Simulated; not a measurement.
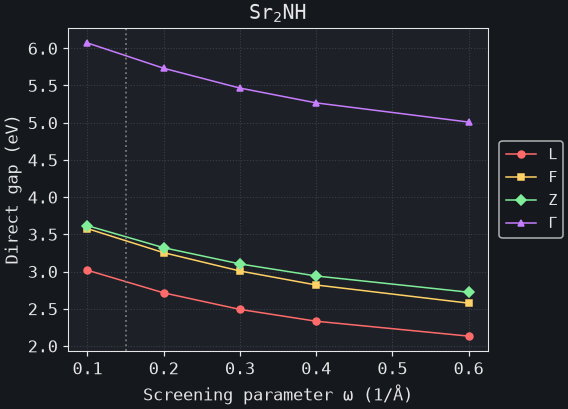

Direct gap at each named k point. In reduced coordinates of the cell that was run, L is (0.5, 0, 0), F is (0.5, 0.5, 0) and Z is (0.5, 0.5, 0.5). One run is left out (dotted line).

System: Sr₂NH, space group R-3m (No. 166), 4 atoms in the primitive cell; a = 3.813 Å, c = 18.907 Å (hexagonal axes). The screening parameter of a hybrid of HSE form with 25 % short-range exact exchange is varied; a larger ω cuts the exact exchange off at shorter range. The program; built-in PAW, no spin polarisation, no spin-orbit coupling, 4×4×4 k mesh, 420 eV cutoff, Fermi-Dirac smearing of 0.05 eV.

| screening | L (eV) | F (eV) | Z (eV) | Γ (eV) |
| --- | --- | --- | --- | --- |
| ω = 0.1 Å⁻¹ | 3.02 | 3.58 | 3.62 | 6.07 |
| ω = 0.2 Å⁻¹ | 2.71 | 3.25 | 3.32 | 5.73 |
| ω = 0.3 Å⁻¹ | 2.49 | 3.01 | 3.10 | 5.46 |
| ω = 0.4 Å⁻¹ | 2.33 | 2.82 | 2.94 | 5.27 |
| ω = 0.6 Å⁻¹ | 2.13 | 2.58 | 2.72 | 5.01 |

### Fill in the row for ω = 0.15 Å⁻¹.

Fits through the other points give 2.86 eV at L, 3.41 eV at F, 3.46 eV at Z and 5.90 eV at Γ (parabolas). The run itself gives 2.85, 3.41, 3.46 and 5.89 eV, within 0.01 eV of the estimates.

The k mesh is coarse, so the values aren't converged, least of all with exact exchange. The PAW data sets were made with another functional. The cell comes from a database of computed structures, and whether it is the stable form of this composition wasn't checked.

Timing: 6 timed runs behind this (inputs of 4 atoms) took 30 to 46 s of wall time each (median 37 s), on 2 threads of Intel Xeon at 2.7 GHz. Launch command: `dft run input.yaml --threads 2 --pin off --max-ram 5632MiB --backend cpu --events-out ev --progress --plain --runs-dir out`. The hosts were shared, and the program was a development build.
